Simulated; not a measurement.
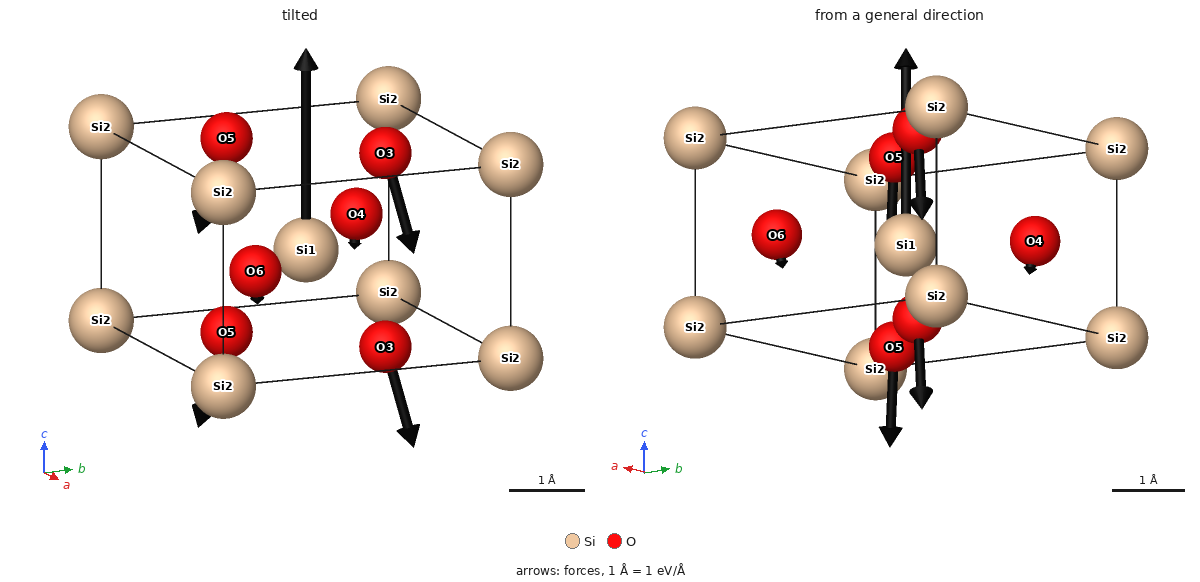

Spheres-only drawing of the structure, looking slightly off an axis and from a general direction. The frame is the simulation cell; atoms at its boundary are shown with their periodic copies. The arrows are the computed forces on the atoms.

System: SiO$_{2}$. Run with DFT r2SCAN, scalar-relativistic, plane waves, PAW and these settings: a basis cut at 500 eV, k-points on a 6×6×8 grid, Gaussian smearing of 0.05 eV, no spin polarisation.

Q: Is the structure at a minimum of the energy?

A: No. The atoms still feel forces of up to about 2.4 eV/Å, far above a usual threshold of 0.01 to 0.03 eV/Å.

Q: Which atom is pushed hardest?

A: Si1, about 2.4 eV/Å.

The structure was taken from a structure listed in the Materials Project. The cell was then strained or its atoms displaced on purpose. A calculation with the program used it as input.

The r2SCAN single point behind this (6 atoms in its input) took 9.5 s on one thread of Intel Xeon 6975P-C (Granite Rapids), with a peak memory of 0.46 GiB. The host was shared, so the time is rough. The program was a development build.
